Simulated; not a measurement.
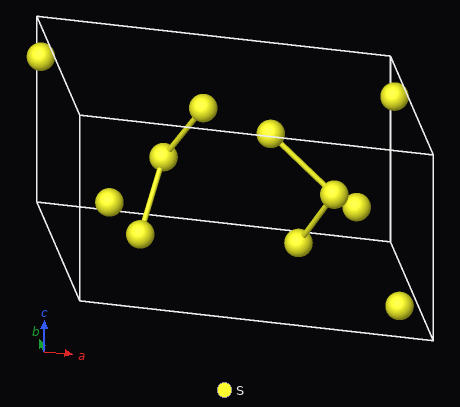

S, space group P3_221 (No. 154), a = 8.865 Å, b = 8.865 Å, c = 4.416 Å, α = 90.00°, β = 90.00°, γ = 120.00°

```json
{"site": "S1", "Wyckoff": "3b", "x": "0.0956", "y": "0.0956", "z": "0.5000"}
{"site": "S2", "Wyckoff": "6c", "x": "0.4307", "y": "0.6709", "z": "0.7734"}
```

Source: the geometry relaxed with DFT PBE, scalar-relativistic, plane waves, PAW.

Q: Compute the Voronoi cell of each site (no radii): faces and volume.

A:
```
site  faces above 1 % of the sphere  volume (Å³)  solid angle by neighbour (%)
  S1                             12        33.34                         S 100
  S2                             12        33.41                         S 100
```

Weighted by multiplicity the volumes add up to the cell volume, 300.5 Å³.

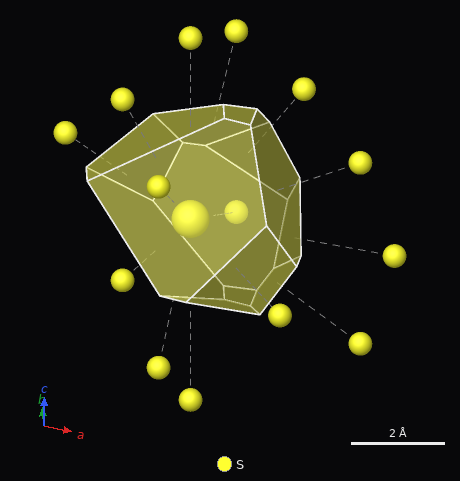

The computed Voronoi cell of S1, with the neighbours that bound it.

Timing: the PBE cell relaxation behind this (9 atoms in its input) needed 4.5 min on 2 threads of Arm Neoverse V1. Launch command: `dft run input.yaml --threads 2 --pin off --max-ram 5120MiB --backend cpu --events-out ev --progress --plain --runs-dir out`. The host was shared, and the program was a development build.
